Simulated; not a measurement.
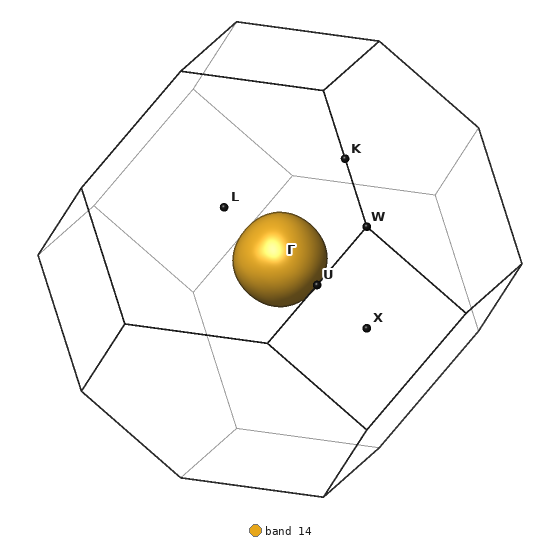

Constant-energy surfaces of CsI in space group Fm-3m, 0.30 eV above the conduction-band minimum (one colour a band).

All numbers here come from DFT PBE, scalar-relativistic, plane waves, PAW; levels and slopes on a dense k mesh at the converged density. No spin polarisation. k mesh for the levels: 26×26×26. Unrelaxed database geometry. The cell comes from a database of computed structures, not from a measurement.

Masses come from a second pass at points close to the extrema; at the energies drawn a band may no longer be parabolic.

Q: Describe the band extrema that these surfaces surround.

A: Band 14 forms the conduction edge. Within this energy: one minimum at Γ, mass 0.35 mₑ in all directions. Further from the edge, not drawn: three equivalent minima at X, 0.59 eV above the edge, principal masses 0.46, 0.46 and 1.27 mₑ.

Q: And the gap?

A: The gap is direct, 3.91 eV at this level of theory (semilocal functionals give gaps that are too small, and can reorder valleys that lie close).

Spin-orbit coupling, left out here, can change the gap, its kind, the place of the band edges and the masses, since the compound holds Cs and I.

Time for the whole run: 53 s on 1 thread of Arm Neoverse V1 (shared host), peak memory 0.78 GiB.
